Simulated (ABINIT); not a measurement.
# SrMoO3 (Pm-3m) in ABINIT: reference runs, part 2 of 2

ABINIT 10.8.3 (patched build). Earlier steps stand in the parts before.

### 3 Single point, PBE (atoms moved at random, drawn with an rms of 0.05 Å)

Contents of run.abi:

```
# Pseudopotentials
pp_dirpath "./"
pseudos "Mo.GGA_PBE-JTH.xml, Sr.GGA_PBE-JTH.xml, O.GGA_PBE-JTH.xml"

# Structure
acell 3*1.0
rprim
     7.7111767399     0.0000000000     0.0000000000
     0.0000000000     7.7111767399     0.0000000000
     0.0000000000     0.0000000000     7.7111767399
ntypat 3
znucl 42 38 8
natom 5
typat 1 2 3 3 3
xred
     0.0060280000    -0.0054030000     0.0101250000
     0.4962010000     0.4990970000     0.5038950000
     0.0027680000     0.0025430000     0.4997180000
     0.0053190000     0.4998090000    -0.0082440000
     0.5032680000    -0.0010950000    -0.0036020000
chkprim 0
chksymtnons 0
tolsym 1.0e-6

# Plane-wave basis
ecut 625.861884 eV
pawecutdg 45.0

# k points
kptopt 1
ngkpt 7 7 7
nshiftk 1
shiftk 0.0 0.0 0.0

# Exchange and correlation
ixc 11

# Bands and occupations
nband 26
occopt 3
tsmear 0.00183747

# SCF cycle
nstep 100
tolvrs 1.0e-9

# Output
iomode 3
prtwf 0
prteig 0
prtebands 0
enunit 1
prtden 1
prtvha 1
prtvclmb 1
prtpot 1
```

Potentials or basis: JTH PAW PBE v2.0.

Started as:

```console
$ abinit run.abi > log 2>&1
```

run.abo:

```text
.Version 10.8.3 of ABINIT
 Symmetries : space group P1 (#  1); Bravais aP (primitive triclinic)
================================================================================
 Values of the parameters that define the memory need of the present run
     intxc =       0    ionmov =       0      iscf =      17    lmnmax =      18
     lnmax =       6     mgfft =      36  mpssoang =       3    mqgrid =    3001
     natom =       5  nloc_mem =       2    nspden =       1   nspinor =       1
    nsppol =       1      nsym =       1    n1xccc =       1    ntypat =       3
    occopt =       3   xclevel =       2
       mpw =        2437          nfft =       46656          nkpt =         172
 PAW method is used; the additional fine FFT grid is defined by:
   mgfftf=        48    nfftf =    110592
================================================================================
================================================================================

--------------------------------------------------------------------------------
------------- Echo of variables that govern the present computation ------------
--------------------------------------------------------------------------------
 -outvars: echo values of preprocessed input variables --------
            acell      1.0000000000E+00  1.0000000000E+00  1.0000000000E+00 Bohr
              amu      9.59400000E+01  8.76200000E+01  1.59994000E+01
          chkprim           0
      chksymtnons           0
             ecut      2.30000000E+01 Hartree
           enunit           1
                       outvar_i_n : Printing only first  50 k-points.
              ixc          11
                       outvar_i_n : Printing only first  50 k-points.
         kptrlatt        7    0    0      0    7    0      0    0    7
          kptrlen      5.39782372E+01
            natom           5
            nband          26
            ngfft          36      36      36
          ngfftdg          48      48      48
             nkpt         172
            nstep         100
             nsym           1
           ntypat           3
                       prtocc : prtvol=0, do not print more k-points.
           occopt           3
        pawecutdg      4.50000000E+01 Hartree
         pawxcdev           0
        prtebands           0
           prteig           0
           prtpot           1
         prtvclmb           1
           prtvha           1
            prtwf           0
            rprim      7.7111767399E+00  0.0000000000E+00  0.0000000000E+00
                       0.0000000000E+00  7.7111767399E+00  0.0000000000E+00
                       0.0000000000E+00  0.0000000000E+00  7.7111767399E+00
          spgroup           1
           tolsym      1.00000000E-06
           tolvrs      1.00000000E-09
           tsmear      1.83747000E-03 Hartree
            typat      1  2  3  3  3
           useylm           1
                       outvars : Printing only first  50 k-points.
           xangst      2.4597730195E-02 -2.2047368322E-02  4.1315862347E-02
                       2.0247873790E+00  2.0366047358E+00  2.0561833538E+00
                       1.1295042664E-02  1.0376912390E-02  2.0391387753E+00
                       2.1704599686E-02  2.0395101080E+00 -3.3640293253E-02
                       2.0536248308E+00 -4.4682340020E-03 -1.4698245548E-02
            xcart      4.6482973388E-02 -4.1663487926E-02  7.8075664491E-02
                       3.8262936095E+00  3.8486251774E+00  3.8856234034E+00
                       2.1344537216E-02  1.9609522450E-02  3.8534138181E+00
                       4.1015749080E-02  3.8541155352E+00 -6.3570941044E-02
                       3.8807884955E+00 -8.4437385302E-03 -2.7775658617E-02
             xred      6.0280000000E-03 -5.4030000000E-03  1.0125000000E-02
                       4.9620100000E-01  4.9909700000E-01  5.0389500000E-01
                       2.7680000000E-03  2.5430000000E-03  4.9971800000E-01
                       5.3190000000E-03  4.9980900000E-01 -8.2440000000E-03
                       5.0326800000E-01 -1.0950000000E-03 -3.6020000000E-03
            znucl       42.00000   38.00000    8.00000
[... 156 lines left out ...]
    5      -0.014350526146      0.011162483224     -0.039028538141

 cartesian coordinates (angstrom) at end:
    1      0.02459773019531    -0.02204736832204     0.04131586234697
    2      2.02478737900554     2.03660473578153     2.05618335381025
    3      0.01129504266434     0.01037691238996     2.03913877533881
    4      0.02170459968628     2.03951010802756    -0.03364029325318
    5      2.05362483077898    -0.00446823400197    -0.01469824554803

 cartesian forces (hartree/bohr) at end:
    1     -0.00461245398907     0.00791096553014    -0.01796743503875
    2      0.00103991622469    -0.00086754639209     0.00183866924355
    3      0.00138938971234    -0.00283225152214     0.00416489172717
    4      0.00036516348016    -0.00275110169411     0.00687374831198
    5      0.00181798457187    -0.00146006592180     0.00509012575605
 frms,max,avg= 5.9188768E-03 1.7967435E-02   4.302E-05  1.249E-05 -2.883E-05 h/b

 cartesian forces (eV/Angstrom) at end:
    1     -0.23718192041804     0.40679820356969    -0.92392265756544
    2      0.05347464231221    -0.04461102914332     0.09454817397245
    3      0.07144529158755    -0.14564022897998     0.21416734357112
    4      0.01877746112948    -0.14146733704455     0.35346234975366
    5      0.09348452538879    -0.07507960840184     0.26174479026821
 frms,max,avg= 3.0436088E-01 9.2392266E-01   2.212E-03  6.425E-04 -1.483E-03 e/A
 length scales=  1.000000000000  1.000000000000  1.000000000000 bohr
              =  0.529177210544  0.529177210544  0.529177210544 angstroms
 Fermi (or HOMO) energy (eV) =   8.50191   Average Vxc (eV)= -10.79758
 Eigenvalues (   eV  ) for nkpt= 172  k points:
 kpt#   1, nband= 26, wtk=  0.00292, kpt=  0.0000  0.0000  0.0000 (reduced coord)
 -54.19476  -28.29314  -28.28019  -28.27855  -27.47918  -11.52550  -10.88413  -10.86611
  -9.43478   -9.43327   -9.43125    3.05518    3.06024    3.06264    4.43272    4.43568
   4.45749    4.89341    4.92783    4.93818    6.82194    6.87693    6.92272    9.99575
  10.01936   10.89617
 prteigrs : prtvol=0 or 1, do not print more k-points.

--- !EnergyTerms
iteration_state     : {dtset: 1, }
comment             : Components of total free energy in Hartree
kinetic             :  4.15439570541737E+01
hartree             :  3.41413561691903E+01
xc                  : -1.95570264495327E+01
Ewald energy        : -1.13768397783731E+02
psp_core            :  5.93577739392816E+00
local_psp           : -1.12579794870243E+02
PAW spherical_terms :  1.57484846973308E+01
internal            : -1.48535643788884E+02
'-kT*entropy'       : -1.24688712749270E-03
total_energy        : -1.48536890676012E+02
total_energy_eV     : -4.04189470396200E+03
...

--- !EnergyTermsDC
iteration_state     : {dtset: 1, }
comment             : '"Double-counting" decomposition of free energy'
band_energy         : -1.40470976274386E+01
Ewald energy        : -1.13768397783731E+02
psp_core            :  5.93577739392816E+00
xc_dc               : -3.03626204220698E+01
PAW spherical_terms :  3.70669056434953E+00
internal            : -1.48535647874962E+02
'-kT*entropy'       : -1.24688712749270E-03
total_energy_dc     : -1.48536894762089E+02
total_energy_dc_eV  : -4.04189481514985E+03
...

--- !EnergyTermsWithPAWCore
iteration_state     : {dtset: 1, }
comment             : 'Components of total free energy, including PAW core contributions'
Total energy        : -7.45455853014422E+03
Total energy DC     : -7.45455853423030E+03
Total energy (eV)   : -2.02848871457027E+05
Total energy DC (eV): -2.02848871568215E+05
...

 Cartesian components of stress tensor (hartree/bohr^3)
  sigma(1 1)=  3.33080322E-04  sigma(3 2)= -1.97427659E-06
  sigma(2 2)=  3.28929237E-04  sigma(3 1)=  1.05492394E-06
  sigma(3 3)=  3.33275497E-04  sigma(2 1)= -6.45446194E-08

-Cartesian components of stress tensor (GPa)         [Pressure= -9.7608E+00 GPa]
- sigma(1 1)=  9.79956139E+00  sigma(3 2)= -5.80852226E-02
- sigma(2 2)=  9.67743226E+00  sigma(3 1)=  3.10369338E-02
- sigma(3 3)=  9.80530366E+00  sigma(2 1)= -1.89896826E-03

== END DATASET(S) ==============================================================
================================================================================

 -outvars: echo values of variables after computation  --------
            acell      1.0000000000E+00  1.0000000000E+00  1.0000000000E+00 Bohr
           etotal     -1.4853689476E+02
            fcart     -4.6124539891E-03  7.9109655301E-03 -1.7967435039E-02
                       1.0399162247E-03 -8.6754639209E-04  1.8386692435E-03
                       1.3893897123E-03 -2.8322515221E-03  4.1648917272E-03
                       3.6516348016E-04 -2.7511016941E-03  6.8737483120E-03
                       1.8179845719E-03 -1.4600659218E-03  5.0901257561E-03
            rprim      7.7111767399E+00  0.0000000000E+00  0.0000000000E+00
                       0.0000000000E+00  7.7111767399E+00  0.0000000000E+00
                       0.0000000000E+00  0.0000000000E+00  7.7111767399E+00
           strten      3.3308032173E-04  3.2892923695E-04  3.3327549736E-04
                      -1.9742765885E-06  1.0549239367E-06 -6.4544619360E-08
           xangst      2.4597730195E-02 -2.2047368322E-02  4.1315862347E-02
                       2.0247873790E+00  2.0366047358E+00  2.0561833538E+00
                       1.1295042664E-02  1.0376912390E-02  2.0391387753E+00
                       2.1704599686E-02  2.0395101080E+00 -3.3640293253E-02
                       2.0536248308E+00 -4.4682340020E-03 -1.4698245548E-02
             xred      6.0280000000E-03 -5.4030000000E-03  1.0125000000E-02
                       4.9620100000E-01  4.9909700000E-01  5.0389500000E-01
                       2.7680000000E-03  2.5430000000E-03  4.9971800000E-01
                       5.3190000000E-03  4.9980900000E-01 -8.2440000000E-03
                       5.0326800000E-01 -1.0950000000E-03 -3.6020000000E-03
 Calculation completed.
```

Run time: 9 min. Hardware: 1 thread of Intel Xeon at 2.70GHz, shared host; peak memory 0.41 GiB.

Results:

```yaml
Free_energy: -4041.8948 eV
Pressure: -9.8 GPa
Largest_force: 1.037 eV/Å
Band_gap_on_the_k_mesh: none (metal or under the smearing width)
Valence_electrons_inside_the_program's_atomic_spheres: Mo 11.17; Sr 7.26; O 4.55, 4.54
```

Forces in eV/Å, atoms in the order of the input:
```
Mo  -0.237  0.407 -0.924
Sr   0.053 -0.045  0.095
O    0.071 -0.146  0.214
O    0.019 -0.141  0.353
O    0.093 -0.075  0.262
```

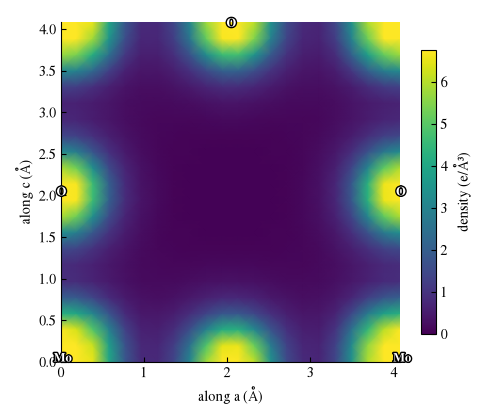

Electron density as the program wrote it (valence pseudo-density with compensation charges) in the ac plane at y = 0.003 (fractional), which holds Mo and O.
